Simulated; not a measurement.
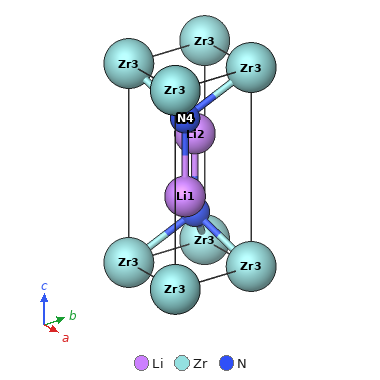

The system is Li₂ZrN₂ (P-3m1, No. 164; 5 atoms in the cell); the picture shows the reference structure. 
- The cell is strained homogeneously, by one strain along x and y and another along z, with fractional coordinates fixed (x along [1 0 0], z along [0 0 1] of the conventional cell).
- First axis: strain along x and y. Second axis: strain along z.
- The scan uses a 5 × 5 grid. At 4 points there is no value.
- Energies: meV/atom, counted from the lowest grid point.
- The reference cell is the one listed in the database, not relaxed at this level.
- Theory: DFT PBE, scalar-relativistic, plane waves, PAW. Settings: cutoff 420 eV, k-mesh 9×9×6 in the order of the run's cell vectors, gaussian smearing 0.05 eV, no spin polarisation.

Its coordinates:

```yaml
crystal:
  lattice:
    - [3.27831, 0.00000, 0.00000]
    - [-1.63915, 2.83910, 0.00000]
    - [0.00000, 0.00000, 5.43381]
  atoms:
    - { symbol: Li, position: [0.66667, 0.33333, 0.38357] }
    - { symbol: Li, position: [0.33333, 0.66667, 0.61643] }
    - { symbol: Zr, position: [0.00000, 0.00000, 0.00000] }
    - { symbol: N, position: [0.66667, 0.33333, 0.77690] }
    - { symbol: N, position: [0.33333, 0.66667, 0.22310] }
```

Range: strain along x and y from −5.0 to 5.0 %; strain along z from −5.0 to 5.0 %.

Question: What will the energy surface look like?

Answer: The lowest grid point is at strain along x and y = 0.0 %, strain along z = 0.0 %. It is the only kind of minimum in the scanned range. The highest grid point, strain along x and y = −5.0 %, strain along z = −5.0 %, lies 155 meV/atom above the lowest. Round the minimum the valley is somewhat tilted: raising strain along x and y shifts the best value of strain along z downwards (coupling k₁₂/√(k₁₁k₂₂) about 0.3). The gap on the k-mesh is 1.8 eV at the lowest point and runs from 1.3 to 2.1 eV over the map.

| strain along z ↓, strain along x and y → | −5.0 | −2.5 | 0.0 | 2.5 | 5.0 |
| --- | --- | --- | --- | --- | --- |
| 5.0 | 79 | 27 | 15 | 38 | 88 |
| 2.5 | 79 | – | 3 | – | 67 |
| 0.0 | 91 | 24 | 0 | 12 | 54 |
| −2.5 | 116 | – | 8 | – | 50 |
| −5.0 | 155 | 68 | 28 | 26 | 57 |

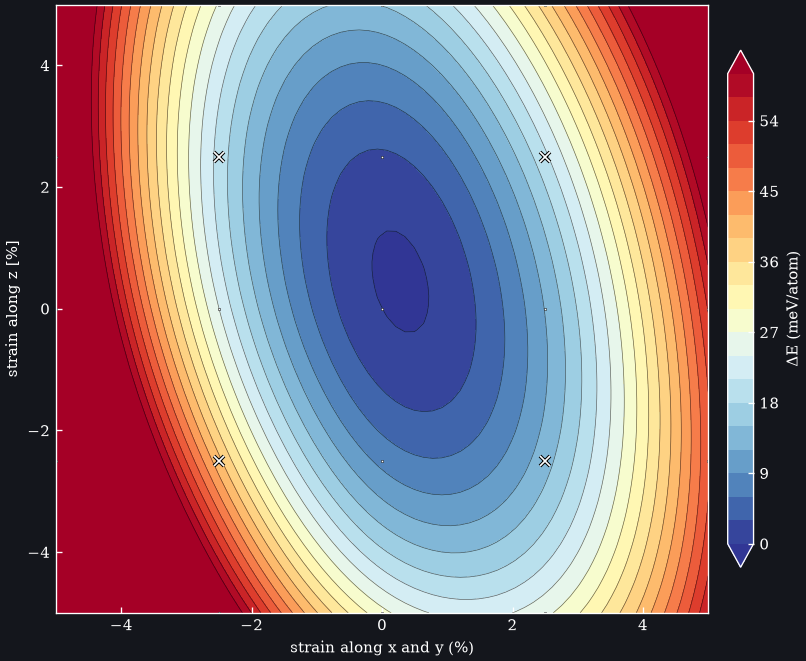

The picture shows filled contours, crosses at grid points without a value, dots at the grid points, one colour for all values above the top of the scale. Between grid points the surface is interpolated.
